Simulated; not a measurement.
Zr$_{7}$Si$_{8}$O$_{32}$ (cell with a defect)

Input

```
crystal:
  lattice:
    - [0.0, 6.6775194981, -6.0234748228]
    - [-6.6775194981, 0.0, 6.0234748228]
    - [6.6775194981, 0.0, 6.0234748228]
  atoms:
    - { symbol: Zr, position: [0.0, 0.5, 0.5] }
    - { symbol: Zr, position: [0.5, 0.25, 0.75] }
    - { symbol: Zr, position: [0.0, 0.0, 0.0] }
    - { symbol: Zr, position: [0.5, 0.375, 0.375] }
    - { symbol: Zr, position: [0.0, 0.125, 0.625] }
    - { symbol: Zr, position: [0.5, 0.875, 0.875] }
    - { symbol: Zr, position: [0.0, 0.625, 0.125] }
    - { symbol: Si, position: [0.5, 1.0, 0.5] }
    - { symbol: Si, position: [0.0, 0.75, 0.75] }
    - { symbol: Si, position: [0.5, 0.5, 0.0] }
    - { symbol: Si, position: [0.0, 0.25, 0.25] }
    - { symbol: Si, position: [1.0, 0.875, 0.375] }
    - { symbol: Si, position: [0.5, 0.625, 0.625] }
    - { symbol: Si, position: [0.0, 0.375, 0.875] }
    - { symbol: Si, position: [0.5, 0.125, 0.125] }
    - { symbol: O, position: [0.3162401022, 0.8179525803, 0.3179525803], spin: 0.25 }
    - { symbol: O, position: [0.8162401022, 0.5679525803, 0.5679525803] }
    - { symbol: O, position: [0.3162401022, 0.3179525803, 0.8179525803] }
    - { symbol: O, position: [0.8162401022, 0.0679525803, 0.0679525803] }
    - { symbol: O, position: [0.0, 0.6929525803, 0.3767124781] }
    - { symbol: O, position: [0.5, 0.4429525803, 0.6267124781] }
    - { symbol: O, position: [0.0, 0.1929525803, 0.8767124781] }
    - { symbol: O, position: [0.5, 0.9429525803, 0.1267124781], spin: 0.25 }
    - { symbol: O, position: [1.0, 0.8767124781, 0.1929525803] }
    - { symbol: O, position: [0.5, 0.6267124781, 0.4429525803], spin: 0.25 }
    - { symbol: O, position: [0.0, 0.3767124781, 0.6929525803] }
    - { symbol: O, position: [0.5, 0.1267124781, 0.9429525803] }
    - { symbol: O, position: [0.1837598978, 0.2517124781, 0.2517124781] }
    - { symbol: O, position: [0.6837598978, 0.0017124781, 0.5017124781], spin: 0.25 }
    - { symbol: O, position: [0.1837598978, 0.7517124781, 0.7517124781] }
    - { symbol: O, position: [0.6837598978, 0.5017124781, 0.0017124781] }
    - { symbol: O, position: [0.5, 0.1820474197, 0.4982875219] }
    - { symbol: O, position: [1.0, 0.9320474197, 0.7482875219] }
    - { symbol: O, position: [0.5, 0.6820474197, 0.9982875219], spin: 0.25 }
    - { symbol: O, position: [1.0, 0.4320474197, 0.2482875219] }
    - { symbol: O, position: [0.1837598978, 0.0570474197, 0.5570474197] }
    - { symbol: O, position: [0.6837598978, 0.8070474197, 0.8070474197] }
    - { symbol: O, position: [0.1837598978, 0.5570474197, 0.0570474197], spin: 0.25 }
    - { symbol: O, position: [0.6837598978, 0.3070474197, 0.3070474197] }
    - { symbol: O, position: [0.8162401022, 0.8732875219, 0.3732875219], spin: 0.25 }
    - { symbol: O, position: [0.3162401022, 0.6232875219, 0.6232875219] }
    - { symbol: O, position: [0.8162401022, 0.3732875219, 0.8732875219] }
    - { symbol: O, position: [0.3162401022, 0.1232875219, 0.1232875219] }
    - { symbol: O, position: [0.0, 0.2482875219, 0.4320474197] }
    - { symbol: O, position: [0.5, 0.9982875219, 0.6820474197] }
    - { symbol: O, position: [1.0, 0.7482875219, 0.9320474197] }
    - { symbol: O, position: [0.5, 0.4982875219, 0.1820474197], spin: 0.25 }
  host:
    lattice:
      - [-3.3387597491, 3.3387597491, 3.0117374114]
      - [3.3387597491, -3.3387597491, 3.0117374114]
      - [3.3387597491, 3.3387597491, -3.0117374114]
    atoms:
      - { symbol: Zr, position: [0.0, 0.0, 0.0] }
      - { symbol: Zr, position: [0.75, 0.25, 0.5] }
      - { symbol: Si, position: [0.5, 0.5, 0.0] }
      - { symbol: Si, position: [0.25, 0.75, 0.5] }
      - { symbol: O, position: [0.1359051605, 0.3196650584, 0.8162401022] }
      - { symbol: O, position: [0.0696650584, 0.7534249562, 0.6837598978] }
      - { symbol: O, position: [0.0696650584, 0.3859051605, 0.3162401022] }
      - { symbol: O, position: [0.5034249562, 0.3196650584, 0.1837598978] }
      - { symbol: O, position: [0.6803349416, 0.4965750438, 0.8162401022] }
      - { symbol: O, position: [0.6140948395, 0.9303349416, 0.6837598978] }
      - { symbol: O, position: [0.2465750438, 0.9303349416, 0.3162401022] }
      - { symbol: O, position: [0.6803349416, 0.8640948395, 0.1837598978] }
basis:
  ecutwfc: 420
  xc_grid: 2
kpoints:
  mp_grid: { grid: [2, 2, 2], shift: [0.5, 0.5, 0.5] }
hamiltonian:
  xc: pbe
scf:
  occupations: { method: gaussian, width: 0.01 }
output:
  forces: true
  stress: false
  eigenvalues: true
  populations: true
  charged_corrections:
    defect_position: [0.5, 0.75, 0.25]
    epsilon: [[13.9347, 0.0, 0.0], [0.0, 13.9347, 0.0], [0.0, 0.0, 12.8306]]
  write_density: true
  write_potential: true
  elf: true
  volumetric_format: npy
magnetization:
  spin_polarized: true
relax:
  adjacent_minimum: "off"
  f_tol: 0.025
  max_steps: 45
```

Command:

```sh
dft run input.yaml --threads 4 --pin off --max-ram 10240MiB --backend cpu --events-out ev --progress --plain --runs-dir out
```

The fields are those of the run's last geometry, not of the input's.

Spin-polarised.

Level of theory: DFT PBE, scalar-relativistic, plane waves, PAW.

In a PAW calculation such maps are meaningful between the atoms, not at the nuclei.

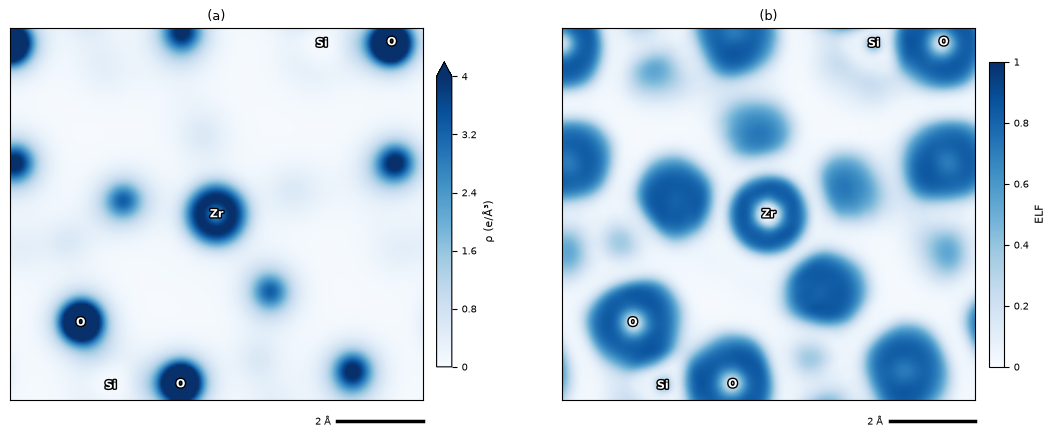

Figure 1. (a) valence electron density; (b) ELF on the (010) plane of the calculation cell.

Read the bonding off the picture.

Answer. The section cuts through Zr, Si and O sites.
Atoms just off the plane (Si, 0.9 Å away and O, 0.4 Å away) can leave unmarked features too.
Si–O (1.64 Å): ρ at the midpoint is about 1.2 e/Å³; the ELF peaks at about 0.85 between the atoms, as expected for a shared but strongly polarised pair.

Between the atoms the lowest density in this plane is 0.03 e/Å³.
The features right at Zr lie inside the PAW spheres, where the map follows smoothed inner orbitals and isn't to be read closely.

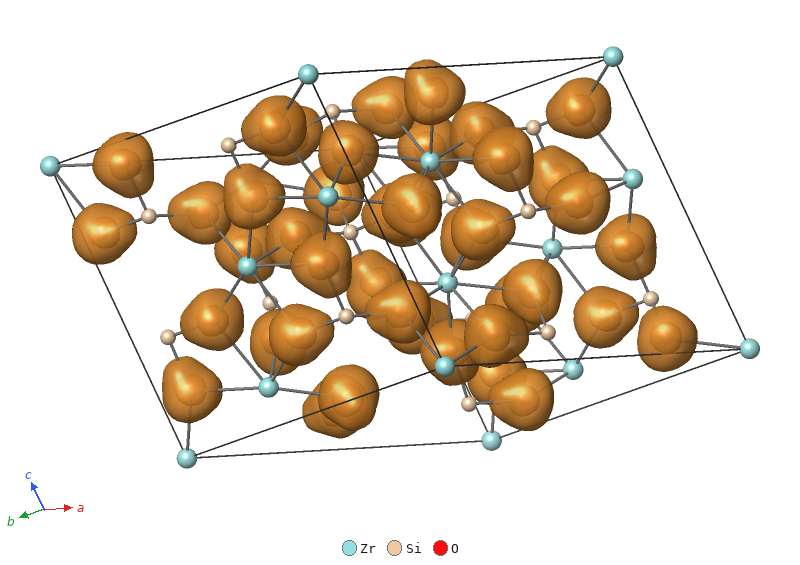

Figure 2. Isosurface of the ELF at 0.75 (orange), seen at an oblique angle. Core shells and regions of very low density are left out. Sticks mark near contacts.

Describe the localisation domains.

Answer. The surface consists of 32 regions on O in which the atom's valence shell and bonds are merged, counted in one cell of 47 atoms. Any copies at cell faces, edges or corners count once.


Si–O (1.61 Å): the ELF peaks at about 0.85 between the atoms, as expected for a short, strongly polar bond. Zr–O (2.08 Å): the ELF peaks at about 0.85 in the valence shell of O, 0.6 Å from its nucleus, and drops to about 0.20 between the two atoms: no localised pair shows between them.

Time and hardware: the PBE relaxation behind this (47 atoms in its input) needed 5 min of wall time on 4 threads of Arm Neoverse V2, with a peak memory of 2.5 GiB. The machine was shared, and the program was a development build.
